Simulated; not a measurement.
The calculation's input:

```
crystal:
  lattice:
    - [4.5790334418, 0.0, 0.0]
    - [0.0, 4.5790334418, 0.0]
    - [0.0, 0.0, 4.5790334418]
  atoms:
    - { symbol: Cs, position: [0.0, 0.0, 0.0] }
    - { symbol: Ca, position: [0.5, 0.5, 0.5] }
    - { symbol: F, position: [0.0, 0.5, 0.5] }
    - { symbol: F, position: [0.5, 0.0, 0.5] }
    - { symbol: F, position: [0.5, 0.5, 0.0] }
kpoints:
  mp_grid: { grid: [6, 6, 6] }
hamiltonian:
  xc: pbesol
scf:
  occupations: { method: fermi_dirac, width: 0.02 }
relax:
  f_tol: 0.005
  cell: {}
output:
  write_density: true
  write_potential: true
  elf: true
  volumetric_format: npy
```

Launched as:

```sh
dft run input.yaml --threads 4 --pin off --max-ram 5529MiB --backend cpu --events-out ev --progress --plain --runs-dir out
```

Below, planes, directions and counts refer to the conventional cell (a = 4.49 Å, b = 4.49 Å, c = 4.49 Å, α = 90.00°, β = 90.00°, γ = 90.00°).

The fields are those of the run's last geometry, not of the input's.

Space group Pm-3m; a structure from a database of computed crystals, not necessarily the ambient phase; started from the database structure prototype, which need not be the ambient phase.

These are results of DFT, PBEsol, plane waves, PAW, not measurements.

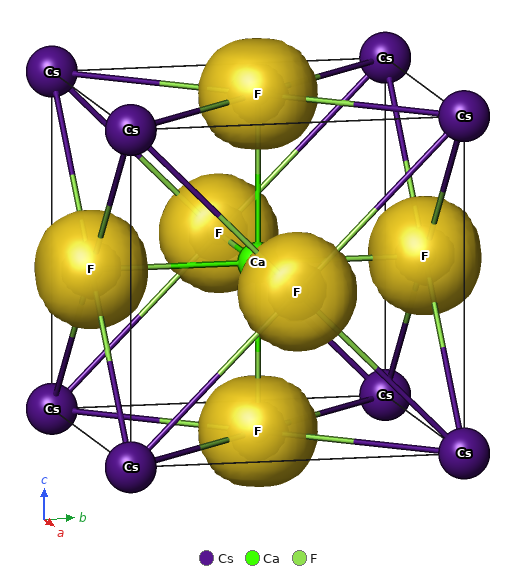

CsCaF3. Isosurface of the ELF at 0.75 (yellow), seen slightly off an axis. Only the valence region is drawn (cores and ρ < 0.01 e/Å³ removed). Sticks mark near contacts.

Question: Where are the electrons localised?

Answer: At this value the surface marks out three regions wrapped around F (the valence shell of each), counted in one cell of 5 atoms. Regions shared between cells count once. Along the contacts the grid gives the following. Ca–F (2.25 Å): the ELF peaks at about 0.80 in the valence shell of F, 0.6 Å from its nucleus, and drops to about 0.05 between the two atoms (a largely ionic contact). Cs–F (3.18 Å): the ELF is about 0.10 at the midpoint: an ionic contact with no shared pair.

Run time: the PBEsol relaxation behind this (5 atoms in its input) took 5 s (wall time) on 4 threads of Arm Neoverse V2, with a peak memory of 0.42 GiB. The host was shared, and the program was a development build.
